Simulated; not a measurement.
# Run report: TiO2, geometry relaxation (part 3 of 3)

TiO2 (slab, 12 atoms in the cell); DFT PBEsol, scalar-relativistic, plane waves, PAW, no spin polarisation; cutoff 420 eV, 9×6×1 k-mesh, Gaussian smearing of 0.05 eV. The structure derives from an entry of the Crystallography Open Database. The input holds or restrains some coordinates. It belongs to a series of runs on one base structure; here: clean slab, lower half held.

Geometry of the input (Å; fractional positions):
```
2.9390  0.0000  0.0000
0.0000  4.5912  0.0000
0.0000  0.0000  25.6826
O  0.5000  0.1956  0.3310
Ti 0.0000  0.0000  0.3659
O  0.5000  0.8044  0.4009
O  0.0000  0.3044  0.4203
Ti 0.5000  0.5000  0.4553
O  0.0000  0.6956  0.4903
O  0.5000  0.1956  0.5097
Ti 0.0000  0.0000  0.5447
O  0.5000  0.8044  0.5797
O  0.0000  0.3044  0.5991
Ti 0.5000  0.5000  0.6341
O  0.0000  0.6956  0.6690
```

Output, continued:
```
  k-point 0: bands = ["-58.0079", "-57.9825", "-57.7754", "-57.5073", "-34.4323", "-34.4200", "-34.3268", "-34.3127", "-34.2386", "-34.2325", "-34.2181", "-34.0974", "-34.0367", "-33.8878", "-33.8859", "-33.6779", "-19.4518", "-18.9208", "-18.3631", "-18.3016", "-17.9767", "-17.7287", "-17.2445", "-16.7890", "-7.0064", "-6.6928", "-6.1789", "-5.9993", "-5.8419", "-5.3862", "-5.2235", "-5.0989", "-4.8200", "-4.8011", "-4.4677", "-4.3192", "-3.6539", "-3.4039", "-3.2773", "-3.0252", "-2.8887", "-2.6884", "-2.6867", "-2.4698", "-2.0888", "-1.9679", "-1.8742", "-1.6944", "0.6123", "0.8346", "1.2345", "1.2615", "1.3201", "1.4551", "1.4835", "1.8443", "2.2766", "2.3096", "2.5356", "2.6993"]
  k-point 1: bands = ["-58.0077", "-57.9827", "-57.7754", "-57.5073", "-34.4340", "-34.4221", "-34.3266", "-34.3127", "-34.2377", "-34.2319", "-34.2189", "-34.0971", "-34.0364", "-33.8878", "-33.8860", "-33.6779", "-19.3783", "-18.9083", "-18.3849", "-18.3218", "-17.9959", "-17.7554", "-17.2526", "-16.7957", "-6.9674", "-6.7147", "-6.0782", "-5.9504", "-5.8204", "-5.3941", "-5.2324", "-5.0427", "-4.8217", "-4.8102", "-4.4167", "-4.2374", "-3.6838", "-3.3691", "-3.3156", "-3.0621", "-2.9304", "-2.8015", "-2.6333", "-2.5241", "-2.2599", "-1.9908", "-1.9730", "-1.8228", "0.6504", "0.7948", "1.2434", "1.3207", "1.3929", "1.4567", "1.5012", "1.9383", "2.2687", "2.2748", "2.5581", "2.7256"]
  k-point 2: bands = ["-58.0073", "-57.9830", "-57.7755", "-57.5073", "-34.4373", "-34.4259", "-34.3265", "-34.3127", "-34.2355", "-34.2308", "-34.2208", "-34.0965", "-34.0357", "-33.8878", "-33.8861", "-33.6780", "-19.1889", "-18.8806", "-18.4696", "-18.3872", "-18.0433", "-17.7762", "-17.2705", "-16.8096", "-6.9198", "-6.7512", "-6.0177", "-5.8932", "-5.4492", "-5.4108", "-5.2504", "-4.8352", "-4.8153", "-4.8037", "-4.3510", "-4.1537", "-3.7905", "-3.5075", "-3.3124", "-3.2456", "-3.0155", "-2.9463", "-2.6977", "-2.5848", "-2.4286", "-2.1652", "-2.0332", "-2.0171", "0.6756", "0.7589", "1.2573", "1.3566", "1.4219", "1.5227", "1.7739", "2.0982", "2.1703", "2.3005", "2.5569", "2.7246"]
  k-point 19: bands = ["-57.9630", "-57.9390", "-57.7320", "-57.4606", "-34.7157", "-34.7036", "-34.3779", "-34.2998", "-34.2946", "-34.2852", "-34.2766", "-34.2062", "-34.1944", "-33.9946", "-33.9936", "-33.7852", "-18.5811", "-18.3821", "-18.1952", "-18.0343", "-17.9635", "-17.7343", "-17.2728", "-16.7261", "-6.4684", "-6.4381", "-6.1449", "-6.0201", "-5.6666", "-5.5634", "-5.4157", "-5.2388", "-4.7987", "-4.6684", "-4.2802", "-4.1884", "-3.9621", "-3.8297", "-3.4142", "-3.3378", "-3.0646", "-2.8041", "-2.7471", "-2.4607", "-2.4219", "-2.3434", "-2.2596", "-2.0154", "0.7621", "0.8169", "1.2470", "1.6812", "1.7631", "1.8128", "2.0549", "2.0932", "2.1634", "2.2354", "2.4070", "2.5792"]
--- Relaxed structure (8 steps of the walk, 8 accepted, 0 SCFs on fresh bases) ---
  F+E_penalty+E_count = -14397.13910313 eV   max|allowed force component| = 7.868e-3 eV/Å
  atoms:
    - { symbol: O, position: [0.5, 0.19556125699999996, 0.3309632245] }
    - { symbol: Ti, position: [0.0, 0.0, 0.36592346009999993] }
    - { symbol: O, position: [0.5, 0.8044387429999998, 0.4008836957] }
    - { symbol: O, position: [0.0, 0.30443874299999996, 0.4203475845] }
    - { symbol: Ti, position: [0.5, 0.49999999999999994, 0.45530782] }
    - { symbol: O, position: [0.0, 0.6955612569999999, 0.4902680556] }
    - { symbol: O, position: [0.5, 0.1927912847682045, 0.5112034946599846] }
    - { symbol: Ti, position: [0.0, 0.010397477198535057, 0.5460019985942242] }
    - { symbol: O, position: [0.5, 0.7861443087268843, 0.5797695739666304] }
    - { symbol: O, position: [0.0, 0.26399028665024865, 0.6023536663593662] }
    - { symbol: Ti, position: [0.5, 0.5218187157171515, 0.6331841422013214] }
    - { symbol: O, position: [0.0, 0.6278350122166437, 0.6715123318119031] }
```

Trajectory as extended XYZ (Å, eV, eV/Å), 8 frames, from step=1 to step=8:
```
12
Lattice="2.9390 0.0000 0.0000 0.0000 4.5912 0.0000 0.0000 0.0000 25.6826" Properties=species:S:1:pos:R:3:forces:R:3 step=1 energy=-14396.47043
O     1.4695    0.8979    8.5000    0.0000  -2.2741   1.0182
Ti    0.0000    0.0000    9.3979    0.0000   3.8367  -0.5433
O     1.4695    3.6934   10.2957    0.0000  -1.1018  -0.0484
O     0.0000    1.3978   10.7956    0.0000  -0.4918  -0.3713
Ti    1.4695    2.2956   11.6935    0.0000   0.1724  -0.0371
O     0.0000    3.1935   12.5914    0.0000  -0.1405  -0.1359
O     1.4695    0.8979   13.0912    0.0000  -0.1404   0.1359
Ti    0.0000    0.0000   13.9891    0.0000   0.1724   0.0370
O     1.4695    3.6934   14.8870    0.0000  -0.4918   0.3714
O     0.0000    1.3978   15.3869    0.0000  -1.1017   0.0485
Ti    1.4695    2.2956   16.2847    0.0000   3.8367   0.5432
O     0.0000    3.1935   17.1826    0.0000  -2.2741  -1.0182
12
Lattice="2.9390 0.0000 0.0000 0.0000 4.5912 0.0000 0.0000 0.0000 25.6826" Properties=species:S:1:pos:R:3:forces:R:3 step=2 energy=-14396.86978
O     1.4695    0.8979    8.5000    0.0000  -2.2736   1.0184
Ti    0.0000    0.0000    9.3979    0.0000   3.8341  -0.5453
O     1.4695    3.6934   10.2957    0.0000  -1.1049  -0.0443
O     0.0000    1.3978   10.7956    0.0000  -0.5087  -0.3655
Ti    1.4695    2.2956   11.6935    0.0000   0.1951  -0.0098
O     0.0000    3.1935   12.5914    0.0000  -0.1797  -0.1536
O     1.4695    0.9001   13.0991    0.0000  -0.0637   0.0712
Ti    0.0000    0.0022   13.9913    0.0000   0.6128   0.2255
O     1.4695    3.6966   14.8795    0.0000  -0.6459   0.5259
O     0.0000    1.3437   15.4411    0.0000  -1.0492  -0.4442
Ti    1.4695    2.3480   16.2711    0.0000   2.3487   0.6407
O     0.0000    3.0380   17.2507    0.0000  -1.1667  -0.9184
12
Lattice="2.9390 0.0000 0.0000 0.0000 4.5912 0.0000 0.0000 0.0000 25.6826" Properties=species:S:1:pos:R:3:forces:R:3 step=3 energy=-14397.04442
O     1.4695    0.8979    8.5000    0.0000  -2.2817   1.0303
Ti    0.0000    0.0000    9.3979    0.0000   3.8289  -0.5410
O     1.4695    3.6934   10.2957    0.0000  -1.1857   0.0005
O     0.0000    1.3978   10.7956    0.0000  -0.6822  -0.2828
Ti    1.4695    2.2956   11.6935    0.0000   0.6044   0.5133
O     0.0000    3.1935   12.5914    0.0000  -0.2666  -0.0376
O     1.4695    0.9025   13.2106    0.0000   0.0320  -0.4888
Ti    0.0000    0.0464   14.0838    0.0000   0.3279  -0.2595
O     1.4695    3.6933   14.9978    0.0000  -0.7103   0.3030
O     0.0000    1.2954   15.4778    0.0000   0.1889   0.6249
Ti    1.4695    2.4129   16.3609    0.0000   0.7036  -0.6105
O     0.0000    2.9816   17.3265    0.0000  -0.5574  -0.2537
12
Lattice="2.9390 0.0000 0.0000 0.0000 4.5912 0.0000 0.0000 0.0000 25.6826" Properties=species:S:1:pos:R:3:forces:R:3 step=4 energy=-14397.11603
O     1.4695    0.8979    8.5000    0.0000  -2.2785   1.0249
Ti    0.0000    0.0000    9.3979    0.0000   3.8355  -0.5465
O     1.4695    3.6934   10.2957    0.0000  -1.1463  -0.0265
O     0.0000    1.3978   10.7956    0.0000  -0.6066  -0.3582
Ti    1.4695    2.2956   11.6935    0.0000   0.6248   0.0545
O     0.0000    3.1935   12.5914    0.0000  -0.3820  -0.2701
O     1.4695    0.8946   13.1209    0.0000  -0.0655  -0.0532
Ti    0.0000    0.0546   14.0055    0.0000   0.0016   0.1585
O     1.4695    3.6232   14.8958    0.0000   0.4461  -0.6188
O     0.0000    1.2265   15.4358    0.0000  -0.2875  -0.2818
Ti    1.4695    2.3988   16.2130    0.0000  -0.3576   0.6782
O     0.0000    2.8509   17.2027    0.0000   0.2153   0.2437
12
Lattice="2.9390 0.0000 0.0000 0.0000 4.5912 0.0000 0.0000 0.0000 25.6826" Properties=species:S:1:pos:R:3:forces:R:3 step=5 energy=-14397.12939
O     1.4695    0.8979    8.5000    0.0000  -2.2789   1.0243
Ti    0.0000    0.0000    9.3979    0.0000   3.8362  -0.5408
O     1.4695    3.6934   10.2957    0.0000  -1.1478  -0.0313
O     0.0000    1.3978   10.7956    0.0000  -0.5924  -0.3658
Ti    1.4695    2.2956   11.6935    0.0000   0.6726  -0.0070
O     0.0000    3.1935   12.5914    0.0000  -0.3474  -0.1937
O     1.4695    0.8832   13.1050    0.0000  -0.1206   0.2791
Ti    0.0000    0.0576   14.0212    0.0000  -0.0472  -0.4934
O     1.4695    3.6100   14.8636    0.0000  -0.0979   0.3579
O     0.0000    1.2267   15.4531    0.0000   0.1683   0.3071
Ti    1.4695    2.4173   16.2613    0.0000  -0.0620  -0.3854
O     0.0000    2.9044   17.2399    0.0000   0.0176   0.0476
12
Lattice="2.9390 0.0000 0.0000 0.0000 4.5912 0.0000 0.0000 0.0000 25.6826" Properties=species:S:1:pos:R:3:forces:R:3 step=6 energy=-14397.13898
O     1.4695    0.8979    8.5000    0.0000  -2.2802   1.0264
Ti    0.0000    0.0000    9.3979    0.0000   3.8364  -0.5438
O     1.4695    3.6934   10.2957    0.0000  -1.1586  -0.0198
O     0.0000    1.3978   10.7956    0.0000  -0.6077  -0.3495
Ti    1.4695    2.2956   11.6935    0.0000   0.5968   0.1293
O     0.0000    3.1935   12.5914    0.0000  -0.4051  -0.2510
O     1.4695    0.8831   13.1266    0.0000   0.0051   0.0082
Ti    0.0000    0.0461   14.0213    0.0000   0.0187   0.0383
O     1.4695    3.6105   14.8930    0.0000  -0.0115  -0.0198
O     0.0000    1.2111   15.4693    0.0000   0.0057  -0.0018
Ti    1.4695    2.3942   16.2631    0.0000   0.0052  -0.0063
O     0.0000    2.8798   17.2485    0.0000  -0.0033  -0.0104
12
Lattice="2.9390 0.0000 0.0000 0.0000 4.5912 0.0000 0.0000 0.0000 25.6826" Properties=species:S:1:pos:R:3:forces:R:3 step=7 energy=-14397.13898
O     1.4695    0.8979    8.5000    0.0000  -2.2802   1.0262
Ti    0.0000    0.0000    9.3979    0.0000   3.8365  -0.5434
O     1.4695    3.6934   10.2957    0.0000  -1.1585  -0.0200
O     0.0000    1.3978   10.7956    0.0000  -0.6078  -0.3496
Ti    1.4695    2.2956   11.6935    0.0000   0.5968   0.1293
O     0.0000    3.1935   12.5914    0.0000  -0.4048  -0.2506
O     1.4695    0.8831   13.1266    0.0000   0.0047   0.0086
Ti    0.0000    0.0461   14.0213    0.0000   0.0185   0.0373
O     1.4695    3.6105   14.8930    0.0000  -0.0124  -0.0192
O     0.0000    1.2111   15.4693    0.0000   0.0064  -0.0011
Ti    1.4695    2.3942   16.2631    0.0000   0.0042  -0.0072
O     0.0000    2.8798   17.2485    0.0000  -0.0033  -0.0102
12
Lattice="2.9390 0.0000 0.0000 0.0000 4.5912 0.0000 0.0000 0.0000 25.6826" Properties=species:S:1:pos:R:3:forces:R:3 step=8 energy=-14397.13910
O     1.4695    0.8979    8.5000    0.0000  -2.2801   1.0263
Ti    0.0000    0.0000    9.3979    0.0000   3.8358  -0.5435
O     1.4695    3.6934   10.2957    0.0000  -1.1582  -0.0204
O     0.0000    1.3978   10.7956    0.0000  -0.6116  -0.3471
Ti    1.4695    2.2956   11.6935    0.0000   0.6101   0.1335
O     0.0000    3.1935   12.5914    0.0000  -0.3945  -0.2515
O     1.4695    0.8852   13.1290    0.0000  -0.0020   0.0002
Ti    0.0000    0.0477   14.0228    0.0000   0.0046  -0.0021
O     1.4695    3.6094   14.8900    0.0000  -0.0050  -0.0007
O     0.0000    1.2120   15.4700    0.0000  -0.0026   0.0079
Ti    1.4695    2.3958   16.2618    0.0000   0.0011  -0.0029
O     0.0000    2.8825   17.2462    0.0000   0.0025   0.0005
```

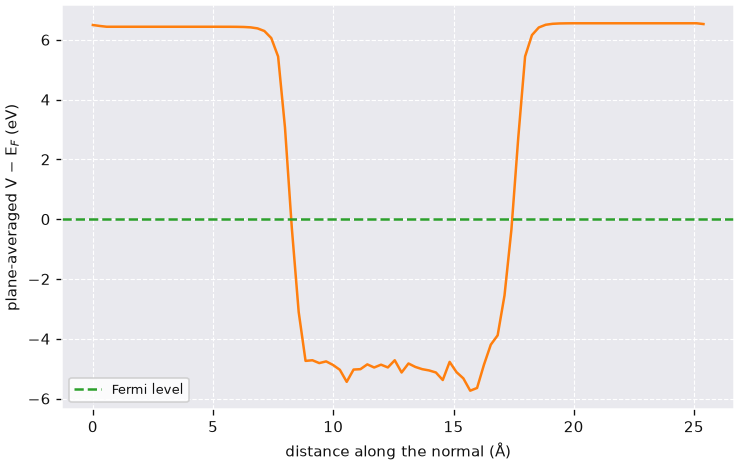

Plane average of the electrostatic potential energy of an electron across the cell, from the Fermi level. The vacuum level lies 6.55 eV above the Fermi level on the upper side and 6.44 eV on the lower.

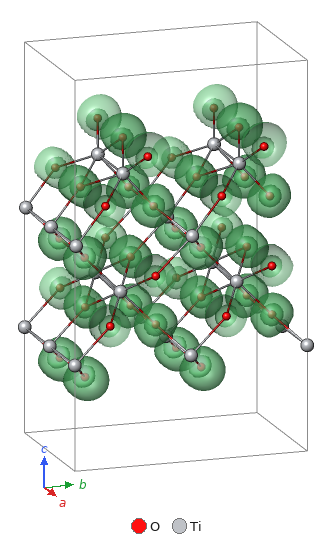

Isosurface of the ELF at 0.75 (green), seen slightly off an axis. Only the valence region is drawn (cores and ρ < 0.01 e/Å³ removed). Sticks mark near contacts. Along the contacts the grid gives the following. Ti–O (1.83 Å): the ELF is about 0.25 at the midpoint. Ti–Ti (2.94 Å): the ELF is about 0.10 at the midpoint. In a PAW calculation such maps are meaningful between the atoms, not at the nuclei.

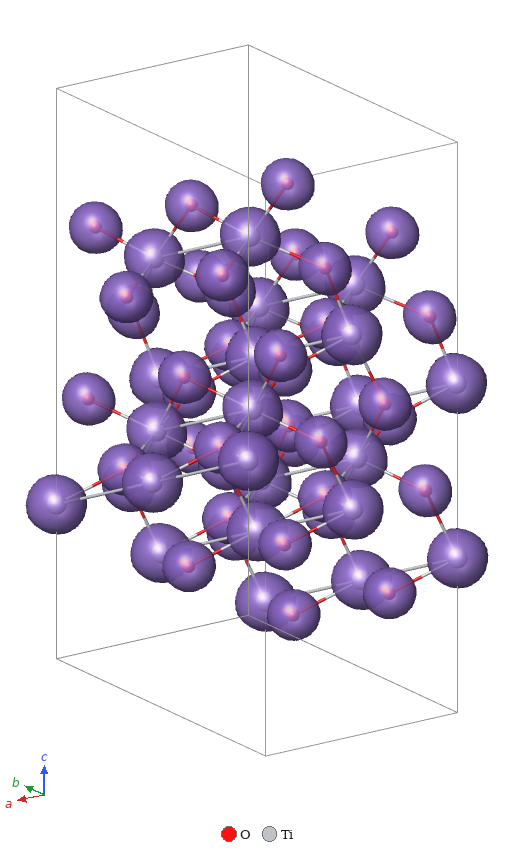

Isosurface of the valence pseudo-density at 1.5 e/Å³ (purple), seen at an oblique angle. Sticks mark near contacts. At this value the density breaks into separate islands; it holds about 65 % of the electrons treated as valence (semicore included). It is pinched off along the Ti–O (1.83 Å), Ti–Ti (2.94 Å), Ti–O (1.91 Å) and Ti–O (1.98 Å) contacts. On the grid the lowest density along these lines, outside the cores, is 0.97 e/Å³ (Ti–O, 1.83 Å), 0.25 e/Å³ (Ti–Ti, 2.94 Å), 0.8 e/Å³ (Ti–O, 1.91 Å) and 0.68 e/Å³ (Ti–O, 1.98 Å).

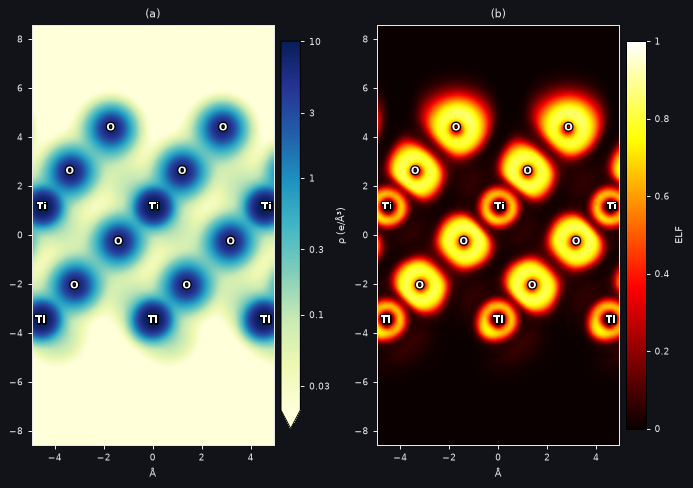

(a) valence pseudo-density; (b) ELF on the (100) plane of the calculation cell, a cut from vacuum to vacuum. Atoms in the plane: Ti and O. Ti–O (1.86 Å): ρ at the midpoint is about 0.93 e/Å³; the ELF is about 0.25 at the midpoint. Ti–O (1.98 Å): ρ at the midpoint is about 0.67 e/Å³; the ELF is about 0.25 at the midpoint. Ti–O (2.03 Å): the density is about 0.57 e/Å³ at the midpoint; the ELF is about 0.15 at the midpoint. The density dies away to nearly zero in the vacuum. The strong features right at Ti lie inside the PAW spheres (semicore, d or f shells) and say nothing about bonding.

Summary:

| quantity | value |
| --- | --- |
| outcome | converged under the restraints of the input |
| electrons treated | 96 |
| free energy | −14397.1391 eV |
| vacuum level above the Fermi level, top face | 6.55 eV |
| vacuum level above the Fermi level, bottom face | 6.44 eV |
| Fermi energy | −0.541 eV |
| gap on the k-point mesh | 2.31 eV |
| final volume | 346.55 Å³ |
| vacuum level above the Fermi level (upper face) | 6.55 eV |
| largest force (length of the vector) at the end, held atoms and coordinates included | 3.874 eV/Å |
| hardware | 2 threads of Arm Neoverse V1, 24 GiB of memory available, shared host |
| wall time | 3.9 min (CPU time 7.7 min) |
| peak memory | 0.72 GiB |

Remarks:

The program warns: the exchange-correlation potential is rough where the density is thin.
